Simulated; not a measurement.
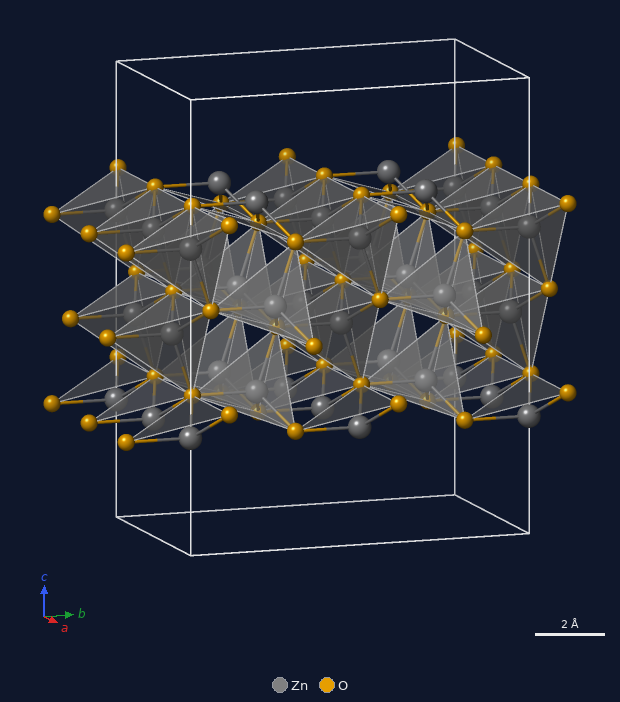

**Figure 1.** The starting structure (polyhedral view of the 1 × 2 repeat of the cell, with the vacuum cut short, seen slightly off an axis; polyhedra are completed across the faces of the cell). An atom can appear more than once, as a periodic image.

**Run report: ZnO, geometry relaxation (part 1 of 3)**

The run: geometry relaxation of ZnO (slab, 24 atoms in the cell). Method and program: DFT PBE+D3(BJ), scalar-relativistic, plane waves, PAW, no spin polarisation.

The structure derives from an entry of the Crystallography Open Database. The input holds or restrains some coordinates. It belongs to a series of runs on one base structure; here: clean slab, lower planes held.

Input:
```yaml
crystal:
  lattice:
    - [6.5094894534, 0.0, 0.0]
    - [0.0, 5.2564237873, 0.0]
    - [0.0, 0.0, 22.5769471044]
  atoms:
    - { symbol: Zn, position: [0.5, 0.9983827816, 0.3543437455] }
    - { symbol: Zn, position: [0.0, 0.9983827816, 0.3543437455] }
    - { symbol: O, position: [0.5, 0.6195172184, 0.3543437455] }
    - { symbol: O, position: [0.0, 0.6195172184, 0.3543437455] }
    - { symbol: Zn, position: [0.75, 0.4983827816, 0.3959598182] }
    - { symbol: Zn, position: [0.25, 0.4983827816, 0.3959598182] }
    - { symbol: O, position: [0.75, 0.1195172184, 0.3959598182] }
    - { symbol: O, position: [0.25, 0.1195172184, 0.3959598182] }
    - { symbol: Zn, position: [0.75, 0.9983827816, 0.4791919636] }
    - { symbol: Zn, position: [0.25, 0.9983827816, 0.4791919636] }
    - { symbol: O, position: [0.75, 0.6195172184, 0.4791919636] }
    - { symbol: O, position: [0.25, 0.6195172184, 0.4791919636] }
    - { symbol: Zn, position: [0.0, 0.4983827816, 0.5208080364] }
    - { symbol: Zn, position: [0.5, 0.4983827816, 0.5208080364] }
    - { symbol: O, position: [0.0, 0.1195172184, 0.5208080364] }
    - { symbol: O, position: [0.5, 0.1195172184, 0.5208080364] }
    - { symbol: Zn, position: [0.0, 0.9983827816, 0.6040401818] }
    - { symbol: Zn, position: [0.5, 0.9983827816, 0.6040401818] }
    - { symbol: O, position: [0.0, 0.6195172184, 0.6040401818] }
    - { symbol: O, position: [0.5, 0.6195172184, 0.6040401818] }
    - { symbol: Zn, position: [0.25, 0.4983827816, 0.6456562545] }
    - { symbol: Zn, position: [0.75, 0.4983827816, 0.6456562545] }
    - { symbol: O, position: [0.25, 0.1195172184, 0.6456562545] }
    - { symbol: O, position: [0.75, 0.1195172184, 0.6456562545] }
basis:
  ecutwfc: 420
kpoints:
  mp_grid: { grid: [3, 3, 1] }
hamiltonian:
  xc: pbe
  dispersion: d3bj
scf:
  occupations: { method: gaussian, width: 0.05 }
output:
  forces: true
  eigenvalues: true
  write_density: true
  write_potential: true
  elf: true
  volumetric_format: npy
relax:
  adjacent_minimum: "off"
  f_tol: 0.03
  max_steps: 70
  constraints: [{ sites: [0, 1, 2, 3, 4, 5, 6, 7, 8, 9, 10, 11] }]
efield:
  axis: 3
  dipole_correction: true
  ramp_width: 0.04
```

Launched with:
```bash
dft run input.yaml --threads 4 --pin off --max-ram 12288MiB --backend cpu --events-out ev --progress --plain --runs-dir out
```

Output:
```
Engine: dft, x86_64-unknown-linux-gnu
Pseudopotentials: kind: paw
Pseudopotential: Zn, paw, valence charge 12, recommended cutoff 420 eV (normal), Zn.paw
Pseudopotential: O, paw, valence charge 6, recommended cutoff 420 eV (normal), O.paw
Functional definition: PBE
  parameter kappa = 0.804
  parameter beta = 0.06672455060314922
  exchange = pbe_x(kappa = kappa, mu = beta*pi^2/3)
  correlation = pbe_c(beta = beta)
Crystal: 24 atoms, lattice volume = 772.507 Å³
Basis set: ecut = 420 eV, 15083 PW (Γ), exchange–correlation on 90×72×320 points (8 copies of the dense FFT grid, shifted against one another)
Bands: 132, of which v1, the nominal top of the filled ones, is band 108 counted from 1 (107 counted from 0)
Symmetry: 4 space group operations
k-points: 4 of 9 (time reversal used)
Non-local potential: Zn, projectors of the file, l = 0: 2, l = 1: 2, l = 2: 3, l = 3: 1
Non-local potential: O, projectors of the file, l = 0: 2, l = 1: 2, l = 2: 1
PAW form: soft (Blöchl's): semilocal exchange-correlation on the pseudo side does not see the compensation charge
PAW one-centre angular grid: Zn, 590 points (default); XC on 64 Gauss nodes
PAW one-centre angular grid: O, 110 points (default); XC on 64 Gauss nodes
Initial density: superposition of atomic densities (neutral atoms: chi_scale 0, normalization atom), corrected by the library's trained network
Initial wavefunctions: pseudopotential atomic-orbital guess
Functional: x = pbe(κ = 0.804, μ = 0.2195149727645171), c = pbe(β = 0.06672455060314922)
SCF iter   1: F=—  HF=-46641.110537 eV  |F-HF|=—  |Δ(HF+E_count)|=         —  Δρ=1.36e-3  dr2=1.08e-2  ethr=1.77e-3  p=-0.000 e·Å  D=-2.01e-14 V/Å  ΔV_dip=0.00 eV  dr2_dipole=5.45e-9  V_vac-E_F(+/−)=4.72/4.72 eV  ⟨swp⟩=7.5  Hψ=2375  notcnv=0  defer=33
efield: sawtooth ramp at fractional position 0.9800 (placed from the atoms, in the widest stretch of the axis that holds none; the zero of the levels goes with the place), width 0.0400; the density the first Hamiltonian is built on has a dipole p = -0.000 e·Å; the dipole correction subtracts the counter field D = -2.01e-14 V/Å, which shifts the + side's vacuum level by +0.00 eV against the − side's; the planar-averaged density in the ramp window peaks in size at 4.1e-6 e/Å³
preconditioner: auto → Resta (q_TF=auto, 2.206 Å⁻¹)  ε∞=4.0  [insulator: Δε(μ)=0.486 eV  Ē_g=11.288 eV  σ=0.050 eV  W_gap=1.00  n_scr=128 (ndim 8)  ℏωp=19.6 eV  f_vac=0.589  D(μ)=0.00/eV (n_scr^D=0)  ε∞_Penn≈4.0  vacuum switching on, ρ_ref=9.2e-3 e/Å³]
SCF iter   2: F=—  HF=-46641.117311 eV  |F-HF|=—  |Δ(HF+E_count)|=   6.77e-3  Δρ=5.92e-4  dr2=1.84e-3  ethr=5.00e-6  p=-0.000 e·Å  D=-9.31e-6 V/Å  ΔV_dip=0.00 eV  dr2_dipole=2.52e-9  V_vac-E_F(+/−)=4.77/4.77 eV  ⟨swp⟩=3.0  Hψ=1071  notcnv=0  defer=70
SCF iter   3: F=—  HF=-46641.118100 eV  |F-HF|=—  |Δ(HF+E_count)|=   7.89e-4  Δρ=3.37e-4  dr2=7.04e-4  ethr=8.54e-7  p=-0.000 e·Å  D=-3.41e-6 V/Å  ΔV_dip=0.00 eV  dr2_dipole=1.06e-9  V_vac-E_F(+/−)=4.80/4.80 eV  ⟨swp⟩=2.0  Hψ=880  notcnv=0  defer=70
SCF iter   4: F=—  HF=-46641.118488 eV  |F-HF|=—  |Δ(HF+E_count)|=   3.88e-4  Δρ=9.09e-5  dr2=6.28e-5  ethr=3.26e-7  p=0.000 e·Å  D=3.19e-6 V/Å  ΔV_dip=-0.00 eV  dr2_dipole=9.13e-10  V_vac-E_F(+/−)=4.81/4.81 eV  ⟨swp⟩=2.0  Hψ=846  notcnv=0  defer=70
SCF iter   5: F=—  HF=-46641.118523 eV  |F-HF|=—  |Δ(HF+E_count)|=   3.49e-5  Δρ=5.73e-5  dr2=2.44e-5  ethr=2.91e-8  p=-0.000 e·Å  D=-3.53e-7 V/Å  ΔV_dip=0.00 eV  dr2_dipole=4.52e-11  V_vac-E_F(+/−)=4.82/4.82 eV  ⟨swp⟩=2.0  Hψ=852  notcnv=0  defer=70
SCF iter   6: F=-46641.118527 eV  HF=-46641.118527 eV  |F-HF|=1.18e-8  |Δ(HF+E_count)|=   3.82e-6  Δρ=2.38e-5  dr2=4.66e-6  ethr=1.04e-8  p=-0.000 e·Å  D=-3.11e-7 V/Å  ΔV_dip=0.00 eV  dr2_dipole=3.34e-12  V_vac-E_F(+/−)=4.82/4.82 eV  ⟨swp⟩=23.5  Hψ=6310  notcnv=0
SCF 1 converged in 6 iterations: F = -46641.118527 eV  dr2 = 4.66e-6
  greatest PAW one-centre occupation: 0.988 electrons in one spin orbital (limit 2), on the Zn atom at site 21 (counted from 0), in its partial waves of l = 2
relax step   1: F+E_penalty+E_count = -46641.11852701 eV  Δ(F+E_penalty+E_count) = +0.000e0 eV  max|allowed force component| = 1.351e0 eV/Å  Δτ_max = 0.0000 Å  (6 SCF iters, dr2 threshold 2.25e-5 eV, accepted)
Initial density: handed on by an earlier stage of this run
Initial wavefunctions: those handed on with the density
iter 1 solved again at ethr=4.13e-5 eV; its pass at ethr=3.10e-3 eV (dr2=8.92e-2 eV) is discarded
SCF iter   1: F=—  HF=-46641.571852 eV  |F-HF|=—  |Δ(HF+E_count)|=         —  Δρ=4.30e-3  dr2=8.83e-2  ethr=4.13e-5  p=-0.000 e·Å  D=-2.58e-7 V/Å  ΔV_dip=0.00 eV  dr2_dipole=5.73e-4  V_vac-E_F(+/−)=4.77/4.77 eV  ⟨swp⟩=1.5  Hψ=1941  notcnv=0  defer=74
efield: sawtooth ramp at fractional position 0.9800 (handed on by an earlier solve), width 0.0400; the density the first Hamiltonian is built on has a dipole p = -0.000 e·Å; the dipole correction subtracts the counter field D = -2.58e-7 V/Å, which shifts the + side's vacuum level by +0.00 eV against the − side's; the planar-averaged density in the ramp window peaks in size at 1.8e-6 e/Å³
preconditioner: auto → Resta (q_TF=auto, 2.206 Å⁻¹)  ε∞=4.0  [insulator: Δε(μ)=0.600 eV  Ē_g=11.343 eV  σ=0.050 eV  W_gap=1.00  n_scr=128 (ndim 8)  ℏωp=19.6 eV  f_vac=0.595  D(μ)=0.00/eV (n_scr^D=0)  ε∞_Penn≈4.0  vacuum switching on, ρ_ref=9.3e-3 e/Å³]
SCF iter   2: F=—  HF=-46641.550663 eV  |F-HF|=—  |Δ(HF+E_count)|=   2.12e-2  Δρ=2.10e-3  dr2=2.79e-2  ethr=4.09e-5  p=-0.014 e·Å  D=-3.39e-3 V/Å  ΔV_dip=0.08 eV  dr2_dipole=5.82e-4  V_vac-E_F(+/−)=4.86/4.78 eV  ⟨swp⟩=2.0  Hψ=847  notcnv=0  defer=74
SCF iter   3: F=—  HF=-46641.546631 eV  |F-HF|=—  |Δ(HF+E_count)|=   4.03e-3  Δρ=1.41e-3  dr2=1.30e-2  ethr=1.29e-5  p=-0.041 e·Å  D=-9.52e-3 V/Å  ΔV_dip=0.21 eV  dr2_dipole=2.38e-6  V_vac-E_F(+/−)=4.99/4.78 eV  ⟨swp⟩=2.0  Hψ=901  notcnv=0  defer=74
SCF iter   4: F=—  HF=-46641.542909 eV  |F-HF|=—  |Δ(HF+E_count)|=   3.72e-3  Δρ=2.89e-4  dr2=7.66e-4  ethr=6.04e-6  p=-0.044 e·Å  D=-1.04e-2 V/Å  ΔV_dip=0.23 eV  dr2_dipole=3.11e-5  V_vac-E_F(+/−)=5.02/4.79 eV  ⟨swp⟩=2.0  Hψ=878  notcnv=0  defer=74
SCF iter   5: F=—  HF=-46641.542937 eV  |F-HF|=—  |Δ(HF+E_count)|=   2.77e-5  Δρ=2.15e-4  dr2=3.59e-4  ethr=3.55e-7  p=-0.049 e·Å  D=-1.15e-2 V/Å  ΔV_dip=0.26 eV  dr2_dipole=6.67e-7  V_vac-E_F(+/−)=5.04/4.78 eV  ⟨swp⟩=2.0  Hψ=890  notcnv=0  defer=75
SCF iter   6: F=-46641.542884 eV  HF=-46641.542877 eV  |F-HF|=7.12e-6  |Δ(HF+E_count)|=   5.97e-5  Δρ=5.07e-5  dr2=1.70e-5  ethr=4.63e-8  p=-0.050 e·Å  D=-1.17e-2 V/Å  ΔV_dip=0.27 eV  dr2_dipole=2.79e-7  V_vac-E_F(+/−)=5.05/4.79 eV  ⟨swp⟩=21.0  Hψ=6182  notcnv=0
SCF 2 converged in 6 iterations: F = -46641.542884 eV  dr2 = 1.70e-5
  greatest PAW one-centre occupation: 0.988 electrons in one spin orbital (limit 2), on the Zn atom at site 1 (counted from 0), in its partial waves of l = 2
relax step   2: F+E_penalty+E_count = -46641.54288415 eV  Δ(F+E_penalty+E_count) = -4.244e-1 eV  max|allowed force component| = 8.346e-1 eV/Å  Δτ_max = 0.1586 Å  (6 SCF iters, dr2 threshold 1.00e-4 eV, accepted)
SCF iter   1: F=—  HF=-46641.798687 eV  |F-HF|=—  |Δ(HF+E_count)|=         —  Δρ=5.06e-3  dr2=1.06e-1  ethr=5.53e-4  p=-0.050 e·Å  D=-1.18e-2 V/Å  ΔV_dip=0.27 eV  dr2_dipole=2.34e-3  V_vac-E_F(+/−)=5.03/4.76 eV  ⟨swp⟩=4.0  Hψ=1737  notcnv=0  defer=70
efield: sawtooth ramp at fractional position 0.9800 (handed on by an earlier solve), width 0.0400; the density the first Hamiltonian is built on has a dipole p = -0.050 e·Å; the dipole correction subtracts the counter field D = -1.18e-2 V/Å, which shifts the + side's vacuum level by +0.27 eV against the − side's; the planar-averaged density in the ramp window peaks in size at 6.3e-6 e/Å³
preconditioner: auto → Resta (q_TF=auto, 2.206 Å⁻¹)  ε∞=3.9  [insulator: Δε(μ)=0.686 eV  Ē_g=11.468 eV  σ=0.050 eV  W_gap=1.00  n_scr=128 (ndim 8)  ℏωp=19.6 eV  f_vac=0.599  D(μ)=0.00/eV (n_scr^D=0)  ε∞_Penn≈3.9  vacuum switching on, ρ_ref=9.5e-3 e/Å³]
SCF iter   2: F=—  HF=-46641.777997 eV  |F-HF|=—  |Δ(HF+E_count)|=   2.07e-2  Δρ=2.34e-3  dr2=3.04e-2  ethr=4.89e-5  p=-0.072 e·Å  D=-1.68e-2 V/Å  ΔV_dip=0.38 eV  dr2_dipole=1.72e-4  V_vac-E_F(+/−)=5.12/4.74 eV  ⟨swp⟩=2.0  Hψ=1028  notcnv=0  defer=74
SCF iter   3: F=—  HF=-46641.772971 eV  |F-HF|=—  |Δ(HF+E_count)|=   5.03e-3  Δρ=1.23e-3  dr2=9.49e-3  ethr=1.41e-5  p=-0.083 e·Å  D=-1.93e-2 V/Å  ΔV_dip=0.44 eV  dr2_dipole=3.92e-4  V_vac-E_F(+/−)=5.19/4.75 eV  ⟨swp⟩=2.0  Hψ=871  notcnv=0  defer=74
SCF iter   4: F=—  HF=-46641.771400 eV  |F-HF|=—  |Δ(HF+E_count)|=   1.57e-3  Δρ=3.29e-4  dr2=9.59e-4  ethr=4.39e-6  p=-0.097 e·Å  D=-2.27e-2 V/Å  ΔV_dip=0.51 eV  dr2_dipole=1.54e-6  V_vac-E_F(+/−)=5.26/4.74 eV  ⟨swp⟩=2.0  Hψ=851  notcnv=0  defer=74
SCF iter   5: F=—  HF=-46641.771417 eV  |F-HF|=—  |Δ(HF+E_count)|=   1.73e-5  Δρ=2.39e-4  dr2=4.28e-4  ethr=4.44e-7  p=-0.099 e·Å  D=-2.32e-2 V/Å  ΔV_dip=0.52 eV  dr2_dipole=2.36e-6  V_vac-E_F(+/−)=5.27/4.74 eV  ⟨swp⟩=2.0  Hψ=915  notcnv=0  defer=74
SCF iter   6: F=-46641.771359 eV  HF=-46641.771355 eV  |F-HF|=3.60e-6  |Δ(HF+E_count)|=   6.23e-5  Δρ=4.74e-5  dr2=1.57e-5  ethr=2.02e-8  p=-0.101 e·Å  D=-2.36e-2 V/Å  ΔV_dip=0.53 eV  dr2_dipole=1.91e-7  V_vac-E_F(+/−)=5.28/4.74 eV  ⟨swp⟩=20.2  Hψ=6224  notcnv=0
SCF 3 converged in 6 iterations: F = -46641.771359 eV  dr2 = 1.57e-5
relax step   3: F+E_penalty+E_count = -46641.77135876 eV  Δ(F+E_penalty+E_count) = -2.285e-1 eV  max|allowed force component| = 5.671e-1 eV/Å  Δτ_max = 0.1819 Å  (6 SCF iters, dr2 threshold 4.35e-5 eV, accepted)
SCF iter   1: F=—  HF=-46641.815317 eV  |F-HF|=—  |Δ(HF+E_count)|=         —  Δρ=2.50e-3  dr2=2.91e-2  ethr=1.18e-4  p=-0.101 e·Å  D=-2.36e-2 V/Å  ΔV_dip=0.53 eV  dr2_dipole=1.92e-4  V_vac-E_F(+/−)=5.27/4.74 eV  ⟨swp⟩=4.2  Hψ=1281  notcnv=0  defer=74
efield: sawtooth ramp at fractional position 0.9800 (handed on by an earlier solve), width 0.0400; the density the first Hamiltonian is built on has a dipole p = -0.101 e·Å; the dipole correction subtracts the counter field D = -2.36e-2 V/Å, which shifts the + side's vacuum level by +0.53 eV against the − side's; the planar-averaged density in the ramp window peaks in size at 6.0e-6 e/Å³
preconditioner: auto → Resta (q_TF=auto, 2.206 Å⁻¹)  ε∞=3.9  [insulator: Δε(μ)=0.711 eV  Ē_g=11.484 eV  σ=0.050 eV  W_gap=1.00  n_scr=128 (ndim 8)  ℏωp=19.6 eV  f_vac=0.599  D(μ)=0.00/eV (n_scr^D=0)  ε∞_Penn≈3.9  vacuum switching on, ρ_ref=9.6e-3 e/Å³]
SCF iter   2: F=—  HF=-46641.807087 eV  |F-HF|=—  |Δ(HF+E_count)|=   8.23e-3  Δρ=1.23e-3  dr2=7.41e-3  ethr=1.35e-5  p=-0.097 e·Å  D=-2.27e-2 V/Å  ΔV_dip=0.51 eV  dr2_dipole=9.44e-7  V_vac-E_F(+/−)=5.26/4.75 eV  ⟨swp⟩=2.2  Hψ=902  notcnv=0  defer=75
SCF iter   3: F=—  HF=-46641.806107 eV  |F-HF|=—  |Δ(HF+E_count)|=   9.80e-4  Δρ=7.35e-4  dr2=3.76e-3  ethr=3.43e-6  p=-0.100 e·Å  D=-2.33e-2 V/Å  ΔV_dip=0.53 eV  dr2_dipole=4.36e-6  V_vac-E_F(+/−)=5.27/4.75 eV  ⟨swp⟩=2.2  Hψ=860  notcnv=0  defer=75
SCF iter   4: F=—  HF=-46641.805340 eV  |F-HF|=—  |Δ(HF+E_count)|=   7.67e-4  Δρ=1.52e-4  dr2=2.16e-4  ethr=1.74e-6  p=-0.099 e·Å  D=-2.33e-2 V/Å  ΔV_dip=0.53 eV  dr2_dipole=5.81e-6  V_vac-E_F(+/−)=5.27/4.75 eV  ⟨swp⟩=2.0  Hψ=857  notcnv=0  defer=75
SCF iter   5: F=-46641.805310 eV  HF=-46641.805341 eV  |F-HF|=3.14e-5  |Δ(HF+E_count)|=   1.23e-6  Δρ=8.00e-5  dr2=3.98e-5  ethr=4.63e-8  p=-0.102 e·Å  D=-2.38e-2 V/Å  ΔV_dip=0.54 eV  dr2_dipole=7.77e-8  V_vac-E_F(+/−)=5.29/4.75 eV  ⟨swp⟩=18.5  Hψ=6086  notcnv=0
SCF 4 converged in 5 iterations: F = -46641.805310 eV  dr2 = 3.98e-5
relax step   4: F+E_penalty+E_count = -46641.80530974 eV  Δ(F+E_penalty+E_count) = -3.395e-2 eV  max|allowed force component| = 1.055e-1 eV/Å  Δτ_max = 0.0633 Å  (5 SCF iters, dr2 threshold 1.00e-4 eV, accepted)
SCF iter   1: F=—  HF=-46641.809253 eV  |F-HF|=—  |Δ(HF+E_count)|=         —  Δρ=7.88e-4  dr2=4.10e-3  ethr=1.22e-5  p=-0.102 e·Å  D=-2.38e-2 V/Å  ΔV_dip=0.54 eV  dr2_dipole=3.48e-4  V_vac-E_F(+/−)=5.29/4.75 eV  ⟨swp⟩=2.8  Hψ=1096  notcnv=0  defer=75
efield: sawtooth ramp at fractional position 0.9800 (handed on by an earlier solve), width 0.0400; the density the first Hamiltonian is built on has a dipole p = -0.102 e·Å; the dipole correction subtracts the counter field D = -2.38e-2 V/Å, which shifts the + side's vacuum level by +0.54 eV against the − side's; the planar-averaged density in the ramp window peaks in size at 5.8e-6 e/Å³
preconditioner: auto → Resta (q_TF=auto, 2.206 Å⁻¹)  ε∞=3.9  [insulator: Δε(μ)=0.710 eV  Ē_g=11.490 eV  σ=0.050 eV  W_gap=1.00  n_scr=128 (ndim 8)  ℏωp=19.6 eV  f_vac=0.599  D(μ)=0.00/eV (n_scr^D=0)  ε∞_Penn≈3.9  vacuum switching on, ρ_ref=9.6e-3 e/Å³]
SCF iter   2: F=—  HF=-46641.808235 eV  |F-HF|=—  |Δ(HF+E_count)|=   1.02e-3  Δρ=4.25e-4  dr2=1.01e-3  ethr=1.90e-6  p=-0.109 e·Å  D=-2.56e-2 V/Å  ΔV_dip=0.58 eV  dr2_dipole=4.50e-5  V_vac-E_F(+/−)=5.32/4.74 eV  ⟨swp⟩=2.0  Hψ=682  notcnv=0  defer=75
SCF iter   3: F=—  HF=-46641.808048 eV  |F-HF|=—  |Δ(HF+E_count)|=   1.87e-4  Δρ=2.60e-4  dr2=5.19e-4  ethr=4.67e-7  p=-0.114 e·Å  D=-2.66e-2 V/Å  ΔV_dip=0.60 eV  dr2_dipole=7.10e-6  V_vac-E_F(+/−)=5.34/4.74 eV  ⟨swp⟩=2.0  Hψ=883  notcnv=0  defer=75
SCF iter   4: F=—  HF=-46641.807952 eV  |F-HF|=—  |Δ(HF+E_count)|=   9.54e-5  Δρ=5.22e-5  dr2=2.06e-5  ethr=2.40e-7  p=-0.115 e·Å  D=-2.70e-2 V/Å  ΔV_dip=0.61 eV  dr2_dipole=2.99e-8  V_vac-E_F(+/−)=5.34/4.73 eV  ⟨swp⟩=2.0  Hψ=865  notcnv=0  defer=75
SCF iter   5: F=—  HF=-46641.808201 eV  |F-HF|=—  |Δ(HF+E_count)|=   2.49e-4  Δρ=3.53e-5  dr2=8.27e-6  ethr=9.56e-9  p=-0.116 e·Å  D=-2.71e-2 V/Å  ΔV_dip=0.61 eV  dr2_dipole=1.54e-9  V_vac-E_F(+/−)=5.35/4.74 eV  ⟨swp⟩=2.0  Hψ=884  notcnv=0  defer=75
SCF iter   6: F=—  HF=-46641.808200 eV  |F-HF|=—  |Δ(HF+E_count)|=   1.49e-6  Δρ=9.00e-6  dr2=4.57e-7  ethr=3.83e-9  p=-0.116 e·Å  D=-2.71e-2 V/Å  ΔV_dip=0.61 eV  dr2_dipole=3.07e-9  V_vac-E_F(+/−)=5.35/4.74 eV  ⟨swp⟩=2.0  Hψ=870  notcnv=0  defer=75
SCF iter   7: F=-46641.808200 eV  HF=-46641.808200 eV  |F-HF|=3.63e-8  |Δ(HF+E_count)|=   3.10e-7  Δρ=3.45e-6  dr2=9.17e-8  ethr=4.63e-11  p=-0.116 e·Å  D=-2.71e-2 V/Å  ΔV_dip=0.61 eV  dr2_dipole=4.45e-9  V_vac-E_F(+/−)=5.35/4.74 eV  ⟨swp⟩=17.8  Hψ=4790  notcnv=0
SCF 5 converged in 7 iterations: F = -46641.808200 eV  dr2 = 9.17e-8
relax step   5: F+E_penalty+E_count = -46641.80819990 eV  Δ(F+E_penalty+E_count) = -2.890e-3 eV  max|allowed force component| = 2.135e-2 eV/Å  Δτ_max = 0.0192 Å  (7 SCF iters, accepted)
```

Cost: a run of the PBE+D3(BJ) relaxation behind this (24 atoms in its input) needed 73 s (wall time) on 4 threads of AMD EPYC 7R43 (Zen 3), with a peak memory of 2 GiB. The host was shared, and the program was a development build.
